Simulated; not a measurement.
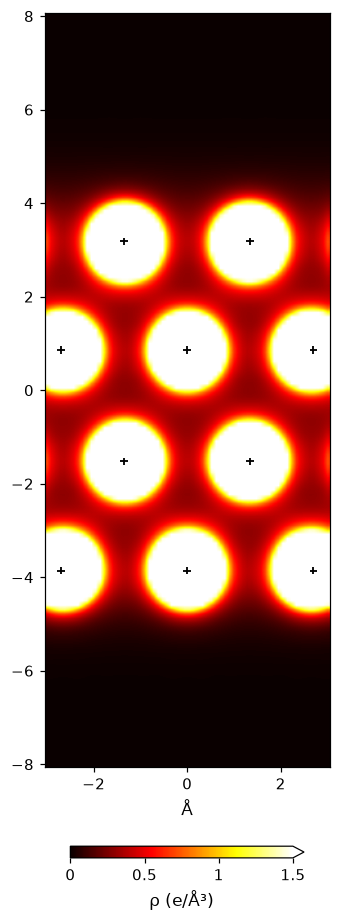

The valence electron density on a plane through atoms (crosses mark nuclei in the plane).

Theory: DFT PBE+D3(BJ), scalar-relativistic, plane waves, PAW.

Candidates:
A. Ru (slab), a = 5.40 Å, b = 8.53 Å, c = 24.79 Å, α = 90.00°, β = 90.00°, γ = 90.00°. Relaxed with some atoms held in place (force components of up to 0.9 eV/Å remain on those); computed without spin polarisation.
B. Ru32N (slab), a = 5.40 Å, b = 8.53 Å, c = 26.79 Å, α = 90.00°, β = 90.00°, γ = 90.00°. Relaxed with some atoms held in place (force components of up to 0.8 eV/Å remain on those); computed without spin polarisation.

### Which candidate gave the map?

Candidate A: Ru on the (010) plane of the calculation cell, a cut from vacuum to vacuum, which holds Ru. Ru–Ru (2.69 Å): the density is about 0.4 e/Å³ at the midpoint. Ru–Ru (2.70 Å): ρ at the midpoint is about 0.39 e/Å³.

Of two timed runs behind this (PBE+D3(BJ) relaxation), the shorter needed 4.5 min of wall time and the longer 16 min, on 8 threads of Intel Xeon Platinum 8259CL (Skylake/Cascade Lake) or Intel Xeon at 2.5 GHz (Skylake/Cascade Lake). Shared hosts; development build.
